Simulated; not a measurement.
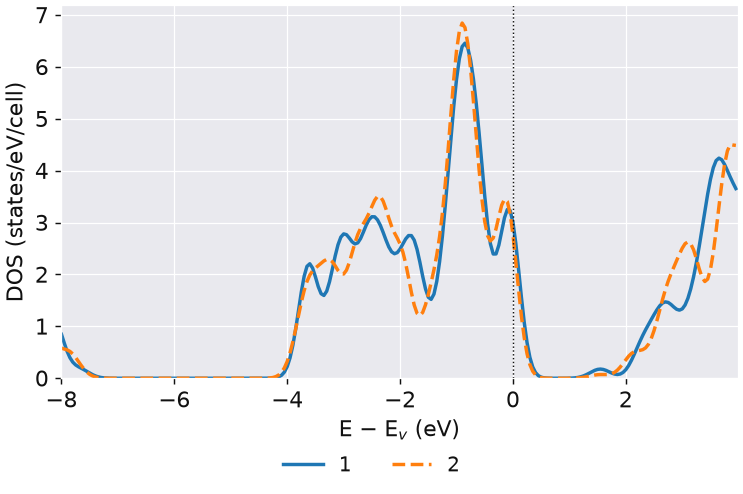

Densities of states of two runs on KBiS₂, space group R-3m, 4 atoms in the cell, each from its own valence-band top, built from the levels of each run's k mesh with Gaussians 0.4 eV wide, which blur the band edges.

Input of the base run:

```
crystal:
  lattice:
    - [2.068926, 3.58348, 0.0]
    - [-2.068926, 3.58348, 0.0]
    - [0.0, -2.388987, 7.379615]
  atoms:
    - { symbol: Bi, position: [0.0, 0.0, 0.0] }
    - { symbol: K, position: [0.5, 0.5, 0.5] }
    - { symbol: S, position: [0.73773, 0.73773, 0.21319] }
    - { symbol: S, position: [0.26227, 0.26227, 0.78681] }
  symmetry: { tolerance: 0.0003 }
kpoints:
  mp_grid: { grid: [5, 5, 5], shift: [0, 0, 0] }
magnetization:
  spin_polarized: false
scf:
  occupations: { method: fermi_dirac }
hamiltonian:
  pseudopotentials: { kind: paw }
  xc: pbe
basis:
  ecutwfc: 420
output:
  forces: true
  stress: true
  eigenvalues: true
```

Run as:
```bash
dft run input.yaml --threads 1 --pin off --max-ram 2560MiB --backend cpu --events-out ev --progress --plain --runs-dir out
```

The second run changes kpoints.mp_grid.grid from [5, 5, 5] to [8, 8, 8].

Which curve is the changed run?

Answer. Curve 2. The base run has a gap of 1.48 eV on its mesh; the changed run has a gap of 1.46 eV on its mesh. The finer mesh has more levels, so its curve is smoother. The free energy falls by 2.5 meV an atom.

On the base run: Spin-orbit coupling is left out, which matters for Bi.

Time and hardware: of two timed runs behind this (inputs of 4 atoms), the shorter took 3 s of wall time and the longer 8.8 s, on one thread (processor not recorded). The program was a development build.
